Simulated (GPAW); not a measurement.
# CuPd (Skaergaardite) (Pm-3m) in GPAW: a series of runs

Runs on CuPd (Skaergaardite). Level: PBEsol. Tasks: relaxation of cell and atoms.

All numbers are computed with GPAW 26.7.0; they aren't measurements. Logs are shortened: lines on timing, memory, paths and dates and some standing lists are left out, and cuts for length are marked. The log counts tension as positive stress, the text compression.

## 1. The crystal as given

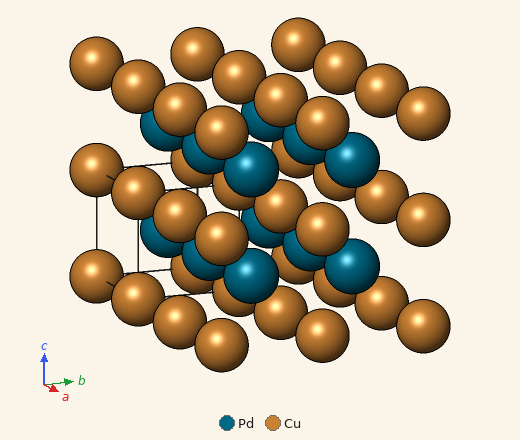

The structure, seen slightly off an axis (palladium blue, copper orange).

## 2. Relaxation of cell and atoms, PBEsol

Input file run.py:

```python
from ase import Atoms
from ase.filters import FrechetCellFilter
from ase.io import write
from ase.optimize import BFGS
from gpaw import GPAW, PW, setup_paths

setup_paths.insert(0, '.')

atoms = Atoms(['Pd', 'Cu'],
              cell=[[2.988, 0.0, 0.0],
                    [0.0, 2.988, 0.0],
                    [0.0, 0.0, 2.988]],
              scaled_positions=[[0.5, 0.5, 0.5],
                                [0.0, 0.0, 0.0]],
              pbc=True)

calc = GPAW(mode=PW(600),
            xc='PBEsol',
            kpts={'size': (9, 9, 9), 'gamma': True},
            occupations={'name': 'fermi-dirac', 'width': 0.05},
            nbands=26,
            convergence={'density': 1e-05, 'forces': 0.0001},
            maxiter=150,
            txt='gpaw.txt')
atoms.calc = calc
opt = BFGS(FrechetCellFilter(atoms), trajectory='relax.traj', logfile='-')
done = opt.run(fmax=0.02, steps=60)
calc.write('gs.gpw')
write('result.traj', atoms)
print('Converged:', done)
print('Cell:', atoms.cell.cellpar().round(4))
print('Volume:', round(atoms.get_volume(), 4))
print(atoms.get_scaled_positions().round(5))
```

Potentials or basis: PAW data sets generated in the run's folder for this functional, pw.

Run with:

```console
$ gpaw-setup -f PBEsol Cu Pd
$ OMP_NUM_THREADS=1 python run.py
```

gpaw.txt:

```text
__  _  _
 | _ |_)|_||  |
 |__||  | ||/\| - 26.7.0

Input parameters:
  mode=PW(ecut=600.0),
  convergence={'density': 1e-05, 'forces': 0.0001},
  kpts=MonkhorstPack(size=(9, 9, 9), gamma=True),
  maxiter=150,
  nbands=26,
  occupations=Occupations(name='fermi-dirac', width=0.05),
  xc=XC(name='PBEsol')

Diagonalizing LCAO Hamiltonian
Converting LCAO to pw mode
   .------.
  /|      |
 * |      |
 | |  Pd  |
 | .------.
 |/      /
 Cu-----*

Atoms  # Å, Bohr magnetons
|   | symbol |        x |        y |        z |    initial magnetic moments |
|---|--------|----------|----------|----------|-----------------------------|
| 0 |     Pd | 1.494000 | 1.494000 | 1.494000 | ( 0.0000,  0.0000,  0.0000) |
| 1 |     Cu | 0.000000 | 0.000000 | 0.000000 | ( 0.0000,  0.0000,  0.0000) |

Unit cell  # Å
| periodic |        x |        y |        z |  lengths |    angles |
|----------|----------|----------|----------|----------|-----------|
|      yes | 2.988000 | 0.000000 | 0.000000 | 2.988000 | 90.000000 |
|      yes | 0.000000 | 2.988000 | 0.000000 | 2.988000 | 90.000000 |
|      yes | 0.000000 | 0.000000 | 2.988000 | 2.988000 | 90.000000 |

Number of symmetries: 48
Symmetry operations  # r_c * U_cc + t_c -> r_c
|    | kind |            matrix            |
|----|------|------------------------------|
|  0 |  E   |  1, 0, 0,  0, 1, 0,  0, 0, 1 |
|  1 |  σ   |  1, 0, 0,  0, 1, 0,  0, 0,-1 |
|  2 |  σ   |  1, 0, 0,  0, 0, 1,  0, 1, 0 |
|  3 |  C4  |  1, 0, 0,  0, 0, 1,  0,-1, 0 |
|  4 |  C4  |  1, 0, 0,  0, 0,-1,  0, 1, 0 |
|  5 |  σ   |  1, 0, 0,  0, 0,-1,  0,-1, 0 |
|  6 |  σ   |  1, 0, 0,  0,-1, 0,  0, 0, 1 |
|  7 |  C2  |  1, 0, 0,  0,-1, 0,  0, 0,-1 |
|  8 |  σ   |  0, 1, 0,  1, 0, 0,  0, 0, 1 |
|  9 |  C2  |  0, 1, 0,  1, 0, 0,  0, 0,-1 |
| 10 |  C3  |  0, 1, 0,  0, 0, 1,  1, 0, 0 |
| 11 |  S6  |  0, 1, 0,  0, 0, 1, -1, 0, 0 |
| 12 |  S6  |  0, 1, 0,  0, 0,-1,  1, 0, 0 |
| 13 |  C3  |  0, 1, 0,  0, 0,-1, -1, 0, 0 |
| 14 |  C4  |  0, 1, 0, -1, 0, 0,  0, 0, 1 |
| 15 |  S4  |  0, 1, 0, -1, 0, 0,  0, 0,-1 |
| 16 |  C3  |  0, 0, 1,  1, 0, 0,  0, 1, 0 |
| 17 |  S6  |  0, 0, 1,  1, 0, 0,  0,-1, 0 |
| 18 |  σ   |  0, 0, 1,  0, 1, 0,  1, 0, 0 |
| 19 |  C4  |  0, 0, 1,  0, 1, 0, -1, 0, 0 |
| 20 |  C2  |  0, 0, 1,  0,-1, 0,  1, 0, 0 |
| 21 |  S4  |  0, 0, 1,  0,-1, 0, -1, 0, 0 |
| 22 |  S6  |  0, 0, 1, -1, 0, 0,  0, 1, 0 |
| 23 |  C3  |  0, 0, 1, -1, 0, 0,  0,-1, 0 |
| 24 |  S6  |  0, 0,-1,  1, 0, 0,  0, 1, 0 |
| 25 |  C3  |  0, 0,-1,  1, 0, 0,  0,-1, 0 |
| 26 |  C4  |  0, 0,-1,  0, 1, 0,  1, 0, 0 |
| 27 |  σ   |  0, 0,-1,  0, 1, 0, -1, 0, 0 |
| 28 |  S4  |  0, 0,-1,  0,-1, 0,  1, 0, 0 |
| 29 |  C2  |  0, 0,-1,  0,-1, 0, -1, 0, 0 |
| 30 |  C3  |  0, 0,-1, -1, 0, 0,  0, 1, 0 |
| 31 |  S6  |  0, 0,-1, -1, 0, 0,  0,-1, 0 |
| 32 |  C4  |  0,-1, 0,  1, 0, 0,  0, 0, 1 |
| 33 |  S4  |  0,-1, 0,  1, 0, 0,  0, 0,-1 |
[... 181 lines left out ...]
Fermi level: 8.210
Eigenvalues  # (at kpt = [0.000, 0.000, 0.000])
| band index |      eig [eV] | occ [0-2] |
|------------|---------------|-----------|
|          0 |       -41.231 |     2.000 |
|        ... |               |           |
|          6 |         5.798 |     2.000 |
|          7 |         5.798 |     2.000 |
|          8 |         5.798 |     2.000 |
|          9 |         7.115 |     2.000 |
|         10 |         7.115 |     2.000 |
|         11 |         8.100 |     1.797 |
[... 8 lines left out ...]
|         20 |        30.655 |     0.000 |
|         21 |        30.655 |     0.000 |
|        ... |               |           |
|         25 |        39.234 |     0.000 |

No gap
No difference between direct/indirect transitions

Stress tensor  # eV/Ang^3
|        x |        y |        z |
|----------|----------|----------|
| 0.021409 | 0.000000 | 0.000000 |
| 0.000000 | 0.021409 | 0.000000 |
| 0.000000 | 0.000000 | 0.021409 |

Forces  # eV/Ang
|        x |        y |        z |
|----------|----------|----------|
|  0.00000 |  0.00000 |  0.00000 |  # Pd   0
| -0.00000 | -0.00000 | -0.00000 |  # Cu   1

Interpolating wave functions to new cell
   .------.
  /|      |
 * |      |
 | |  Pd  |
 | .------.
 |/      /
 Cu-----*

Atoms  # Å, Bohr magnetons
|   | symbol |         x |         y |         z |    initial magnetic moments |
|---|--------|-----------|-----------|-----------|-----------------------------|
| 0 |     Pd |  1.490956 |  1.490956 |  1.490956 | ( 0.0000,  0.0000,  0.0000) |
| 1 |     Cu | -0.000000 | -0.000000 | -0.000000 | ( 0.0000,  0.0000,  0.0000) |

Unit cell  # Å
| periodic |        x |        y |        z |  lengths |    angles |
|----------|----------|----------|----------|----------|-----------|
|      yes | 2.981911 | 0.000000 | 0.000000 | 2.981911 | 90.000000 |
|      yes | 0.000000 | 2.981911 | 0.000000 | 2.981911 | 90.000000 |
|      yes | 0.000000 | 0.000000 | 2.981911 | 2.981911 | 90.000000 |

Number of symmetries: 48
Symmetry operations  # r_c * U_cc + t_c -> r_c
|    | kind |            matrix            |
|----|------|------------------------------|
|  0 |  E   |  1, 0, 0,  0, 1, 0,  0, 0, 1 |
|  1 |  σ   |  1, 0, 0,  0, 1, 0,  0, 0,-1 |
|  2 |  σ   |  1, 0, 0,  0, 0, 1,  0, 1, 0 |
|  3 |  C4  |  1, 0, 0,  0, 0, 1,  0,-1, 0 |
|  4 |  C4  |  1, 0, 0,  0, 0,-1,  0, 1, 0 |
|  5 |  σ   |  1, 0, 0,  0, 0,-1,  0,-1, 0 |
|  6 |  σ   |  1, 0, 0,  0,-1, 0,  0, 0, 1 |
|  7 |  C2  |  1, 0, 0,  0,-1, 0,  0, 0,-1 |
|  8 |  σ   |  0, 1, 0,  1, 0, 0,  0, 0, 1 |
|  9 |  C2  |  0, 1, 0,  1, 0, 0,  0, 0,-1 |
| 10 |  C3  |  0, 1, 0,  0, 0, 1,  1, 0, 0 |
| 11 |  S6  |  0, 1, 0,  0, 0, 1, -1, 0, 0 |
| 12 |  S6  |  0, 1, 0,  0, 0,-1,  1, 0, 0 |
| 13 |  C3  |  0, 1, 0,  0, 0,-1, -1, 0, 0 |
| 14 |  C4  |  0, 1, 0, -1, 0, 0,  0, 0, 1 |
| 15 |  S4  |  0, 1, 0, -1, 0, 0,  0, 0,-1 |
| 16 |  C3  |  0, 0, 1,  1, 0, 0,  0, 1, 0 |
| 17 |  S6  |  0, 0, 1,  1, 0, 0,  0,-1, 0 |
| 18 |  σ   |  0, 0, 1,  0, 1, 0,  1, 0, 0 |
| 19 |  C4  |  0, 0, 1,  0, 1, 0, -1, 0, 0 |
| 20 |  C2  |  0, 0, 1,  0,-1, 0,  1, 0, 0 |
| 21 |  S4  |  0, 0, 1,  0,-1, 0, -1, 0, 0 |
| 22 |  S6  |  0, 0, 1, -1, 0, 0,  0, 1, 0 |
| 23 |  C3  |  0, 0, 1, -1, 0, 0,  0,-1, 0 |
| 24 |  S6  |  0, 0,-1,  1, 0, 0,  0, 1, 0 |
| 25 |  C3  |  0, 0,-1,  1, 0, 0,  0,-1, 0 |
| 26 |  C4  |  0, 0,-1,  0, 1, 0,  1, 0, 0 |
| 27 |  σ   |  0, 0,-1,  0, 1, 0, -1, 0, 0 |
| 28 |  S4  |  0, 0,-1,  0,-1, 0,  1, 0, 0 |
| 29 |  C2  |  0, 0,-1,  0,-1, 0, -1, 0, 0 |
| 30 |  C3  |  0, 0,-1, -1, 0, 0,  0, 1, 0 |
| 31 |  S6  |  0, 0,-1, -1, 0, 0,  0,-1, 0 |
| 32 |  C4  |  0,-1, 0,  1, 0, 0,  0, 0, 1 |
| 33 |  S4  |  0,-1, 0,  1, 0, 0,  0, 0,-1 |
[... 180 lines left out ...]
Fermi level: 8.299
Eigenvalues  # (at kpt = [0.000, 0.000, 0.000])
| band index |      eig [eV] | occ [0-2] |
|------------|---------------|-----------|
|          0 |       -41.156 |     2.000 |
|        ... |               |           |
|          6 |         5.866 |     2.000 |
|          7 |         5.866 |     2.000 |
|          8 |         5.866 |     2.000 |
|          9 |         7.195 |     2.000 |
|         10 |         7.195 |     2.000 |
|         11 |         8.190 |     1.795 |
[... 8 lines left out ...]
|         20 |        30.784 |     0.000 |
|         21 |        30.784 |     0.000 |
|        ... |               |           |
|         25 |        39.424 |     0.000 |

No gap
No difference between direct/indirect transitions

Stress tensor  # eV/Ang^3
|         x |         y |        z |
|-----------|-----------|----------|
|  0.015060 | -0.000000 | 0.000000 |
| -0.000000 |  0.015060 | 0.000000 |
|  0.000000 |  0.000000 | 0.015060 |

Forces  # eV/Ang
|       x |       y |       z |
|---------|---------|---------|
| 0.00000 | 0.00000 | 0.00000 |  # Pd   0
| 0.00000 | 0.00000 | 0.00000 |  # Cu   1

Interpolating wave functions to new cell

           Pd

       Cu

Atoms  # Å, Bohr magnetons
|   | symbol |         x |         y |        z |    initial magnetic moments |
|---|--------|-----------|-----------|----------|-----------------------------|
| 0 |     Pd |  1.483906 |  1.483906 | 1.483906 | ( 0.0000,  0.0000,  0.0000) |
| 1 |     Cu | -0.000000 | -0.000000 | 0.000000 | ( 0.0000,  0.0000,  0.0000) |

Unit cell  # Å
| periodic |         x |        y |         z |  lengths |    angles |
|----------|-----------|----------|-----------|----------|-----------|
|      yes |  2.967811 | 0.000000 | -0.000000 | 2.967811 | 90.000000 |
|      yes |  0.000000 | 2.967811 |  0.000000 | 2.967811 | 90.000000 |
|      yes | -0.000000 | 0.000000 |  2.967811 | 2.967811 | 90.000000 |

Number of symmetries: 48
Symmetry operations  # r_c * U_cc + t_c -> r_c
|    | kind |            matrix            |
|----|------|------------------------------|
|  0 |  E   |  1, 0, 0,  0, 1, 0,  0, 0, 1 |
|  1 |  σ   |  1, 0, 0,  0, 1, 0,  0, 0,-1 |
|  2 |  σ   |  1, 0, 0,  0, 0, 1,  0, 1, 0 |
|  3 |  C4  |  1, 0, 0,  0, 0, 1,  0,-1, 0 |
|  4 |  C4  |  1, 0, 0,  0, 0,-1,  0, 1, 0 |
|  5 |  σ   |  1, 0, 0,  0, 0,-1,  0,-1, 0 |
|  6 |  σ   |  1, 0, 0,  0,-1, 0,  0, 0, 1 |
|  7 |  C2  |  1, 0, 0,  0,-1, 0,  0, 0,-1 |
|  8 |  σ   |  0, 1, 0,  1, 0, 0,  0, 0, 1 |
|  9 |  C2  |  0, 1, 0,  1, 0, 0,  0, 0,-1 |
| 10 |  C3  |  0, 1, 0,  0, 0, 1,  1, 0, 0 |
| 11 |  S6  |  0, 1, 0,  0, 0, 1, -1, 0, 0 |
| 12 |  S6  |  0, 1, 0,  0, 0,-1,  1, 0, 0 |
| 13 |  C3  |  0, 1, 0,  0, 0,-1, -1, 0, 0 |
| 14 |  C4  |  0, 1, 0, -1, 0, 0,  0, 0, 1 |
| 15 |  S4  |  0, 1, 0, -1, 0, 0,  0, 0,-1 |
| 16 |  C3  |  0, 0, 1,  1, 0, 0,  0, 1, 0 |
| 17 |  S6  |  0, 0, 1,  1, 0, 0,  0,-1, 0 |
| 18 |  σ   |  0, 0, 1,  0, 1, 0,  1, 0, 0 |
| 19 |  C4  |  0, 0, 1,  0, 1, 0, -1, 0, 0 |
| 20 |  C2  |  0, 0, 1,  0,-1, 0,  1, 0, 0 |
| 21 |  S4  |  0, 0, 1,  0,-1, 0, -1, 0, 0 |
| 22 |  S6  |  0, 0, 1, -1, 0, 0,  0, 1, 0 |
| 23 |  C3  |  0, 0, 1, -1, 0, 0,  0,-1, 0 |
| 24 |  S6  |  0, 0,-1,  1, 0, 0,  0, 1, 0 |
| 25 |  C3  |  0, 0,-1,  1, 0, 0,  0,-1, 0 |
| 26 |  C4  |  0, 0,-1,  0, 1, 0,  1, 0, 0 |
| 27 |  σ   |  0, 0,-1,  0, 1, 0, -1, 0, 0 |
| 28 |  S4  |  0, 0,-1,  0,-1, 0,  1, 0, 0 |
| 29 |  C2  |  0, 0,-1,  0,-1, 0, -1, 0, 0 |
| 30 |  C3  |  0, 0,-1, -1, 0, 0,  0, 1, 0 |
| 31 |  S6  |  0, 0,-1, -1, 0, 0,  0,-1, 0 |
| 32 |  C4  |  0,-1, 0,  1, 0, 0,  0, 0, 1 |
| 33 |  S4  |  0,-1, 0,  1, 0, 0,  0, 0,-1 |
[... 180 lines left out ...]
Fermi level: 8.508
Eigenvalues  # (at kpt = [0.000, 0.000, 0.000])
| band index |      eig [eV] | occ [0-2] |
|------------|---------------|-----------|
|          0 |       -40.980 |     2.000 |
|        ... |               |           |
|          6 |         6.025 |     2.000 |
|          7 |         6.025 |     2.000 |
|          8 |         6.025 |     2.000 |
|          9 |         7.382 |     2.000 |
|         10 |         7.382 |     2.000 |
|         11 |         8.401 |     1.790 |
[... 8 lines left out ...]
|         20 |        31.084 |     0.000 |
|         21 |        31.084 |     0.000 |
|        ... |               |           |
|         25 |        39.863 |     0.000 |

No gap
No difference between direct/indirect transitions

Stress tensor  # eV/Ang^3
|         x |         y |         z |
|-----------|-----------|-----------|
| -0.000569 |  0.000000 |  0.000000 |
|  0.000000 | -0.000569 |  0.000000 |
|  0.000000 |  0.000000 | -0.000569 |

Forces  # eV/Ang
|       x |       y |       z |
|---------|---------|---------|
| 0.00000 | 0.00000 | 0.00000 |  # Pd   0
| 0.00000 | 0.00000 | 0.00000 |  # Cu   1

# Writing to gs.gpw (mode='')
```

Run time: 49 s. Hardware: 1 thread of Arm Neoverse V2, shared host; peak memory 0.17 GiB.

What came out:

```
Free energy                : -9.0433 eV
Relaxed volume             : 13.07 Å³/atom
Relaxed cell               : a = 2.968 Å, b = 2.968 Å, c = 2.968 Å, α = 90.00°, β = 90.00°, γ = 90.00°
Space group after relaxing : Pm-3m (No. 221)
Energy gained by relaxing  : 2.7 meV/atom
Ionic steps                : 3
Pressure after relaxing    : 0.1 GPa
Band gap on the k mesh     : none (metal or under the smearing width)
```

Step by step:
| step | energy change (eV) | largest force (eV/Å) | pressure (GPa) | volume (Å³) |
| --- | --- | --- | --- | --- |
| 1 | 0.0000 | 0.0000 | -3.43 | 26.68 |
| 2 | -0.0029 | 0.0000 | -2.41 | 26.51 |
| 3 | -0.0055 | 0.0000 | 0.09 | 26.14 |

Final structure:
```yaml
crystal:
  lattice:
    - [2.96781, 0.00000, 0.00000]
    - [0.00000, 2.96781, 0.00000]
    - [0.00000, 0.00000, 2.96781]
  atoms:
    - { symbol: Pd, position: [0.50000, 0.50000, 0.50000] }
    - { symbol: Cu, position: [0.00000, 0.00000, 0.00000] }
```

Caveat: later steps reuse the first step's grids. Zero-point motion and thermal expansion aren't in these numbers.

[end of part 1 of 2]
